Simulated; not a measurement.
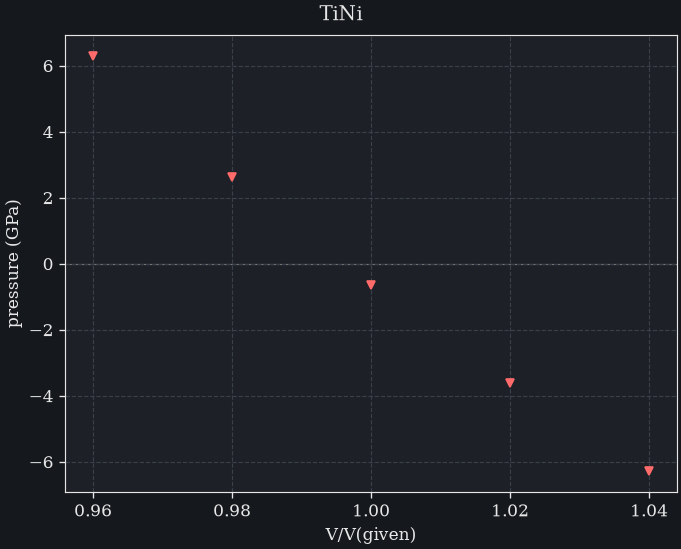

Plotted: pressure against V/V(given) for TiNi, space group Pm-3m (No. 221).

Cell as given: a = 3.015 Å, b = 3.015 Å, c = 3.015 Å, α = 90.00°, β = 90.00°, γ = 90.00°; 2 atoms.

Computed with an electronic-structure code: periodic Kohn-Sham DFT of a crystal at fixed atoms, scaled to the stated factor times the given cell; pressure positive in compression. Level: PBE, collinear spin. The state reached is without moments.

- method: frozen-core PAW
- relativity: scalar
- k mesh: 12×12×12
- occupations: Fermi–Dirac
- smearing width: 0.05 eV
- wave cutoff: 420 eV
- PAW set: soft_2

V(given) is 13.70 Å³/atom.

Q: Read off the course of the pressure.

A: It falls from 6.3 GPa at V/V(given) 0.96 to −6.3 GPa at 1.04, and changes sign near 1.00.

Q: What does the calculation give for the volume at zero pressure from a fit of the pressures?

A: 13.7 Å³/atom.

Q: What does the calculation give for the bulk modulus from that fit?

A: 159 GPa.

Keep in mind: the moment on Ni can depend on the start.

Run times: 5 timed runs behind this (inputs of 2 atoms) took 6.2 to 43 s of wall time each (median 7.4 s), on one thread (processor not recorded). The program was a development build.
